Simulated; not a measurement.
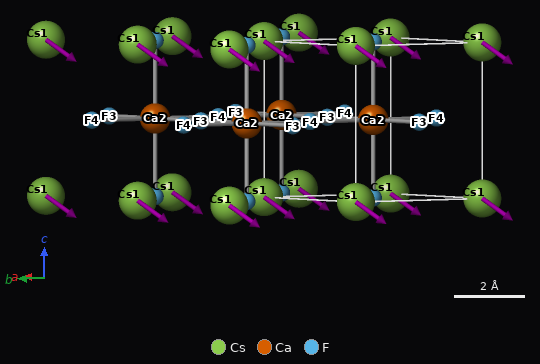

A scan of crystalline CsCaF3 (Pm-3m): the whole Cs sublattice is shifted rigidly, towards the nearest copy of atom 2 (Ca) at 3.915 Å, all else fixed. The picture shows the reference cell. The purple arrows give the direction of positive displacement. The picture is a ball-and-stick view of the cell of the calculation, repeated 2 × 2 × 1 with one cell outlined, seen from a free direction.

Computed with DFT LDA, scalar-relativistic, plane waves, PAW. (plane-wave cutoff 420 eV; k-point mesh 6 × 6 × 6; occupations gaussian; smearing width 0.05 eV; no spin polarisation). Energies (free energies at the smearing named) are counted from the cell as listed in its source, which wasn't relaxed.

Input
```yaml
crystal:
  lattice:
    - [4.52053103, 0.0, 0.0]
    - [0.0, 4.52053103, 0.0]
    - [0.0, 0.0, 4.52053103]
  atoms:
    - { symbol: Cs, position: [0.0, 0.0, 0.0] }
    - { symbol: Ca, position: [0.5, 0.5, 0.5] }
    - { symbol: F, position: [0.0, 0.5, 0.5] }
    - { symbol: F, position: [0.5, 0.0, 0.5] }
    - { symbol: F, position: [0.5, 0.5, 0.0] }
basis:
  ecutwfc: 420
kpoints:
  mp_grid: { grid: [6, 6, 6] }
hamiltonian:
  xc: lda
scf:
  occupations: { method: gaussian, width: 0.05 }
output:
  forces: true
  stress: true
  eigenvalues: true
```

> What energies does the calculation give (the displacement: −0.1000, −0.0750, −0.0500, −0.0250, 0.0000, 0.0125, 0.0250, 0.0375, 0.0500, 0.0625, 0.0750, 0.0875, 0.1000 Å)?

| displacement (Å) | energy change (meV/cell) |
| --- | --- |
| −0.1000 | 6.19 |
| −0.0750 | 3.47 |
| −0.0500 | 1.53 |
| −0.0250 | 0.38 |
| 0.0000 | 0.00 |
| 0.0125 | 0.10 |
| 0.0250 | 0.38 |
| 0.0375 | 0.86 |
| 0.0500 | 1.53 |
| 0.0625 | 2.40 |
| 0.0750 | 3.47 |
| 0.0875 | 4.73 |
| 0.1000 | 6.19 |

Points that are alike by symmetry were computed once.

Of the computed points the lowest is at the displacement 0.00 Å, 0.00 meV/cell. A fit over the points gives a curvature at zero of about 1.2 eV/Å² per cell. The well is symmetric. The distortion takes the space group from Pm-3m to R3m.

As a plot (hollow markers are points alike by symmetry):

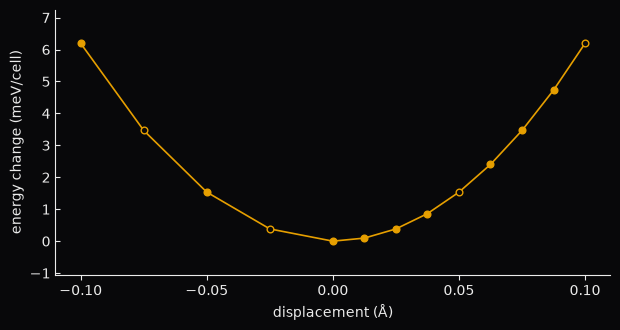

Cost: 9 of the runs behind this (LDA single point; inputs of 5 atoms) took 2.3 to 5.3 s of wall time each (median 5 s), on one thread (processor not recorded). The program was a development build.
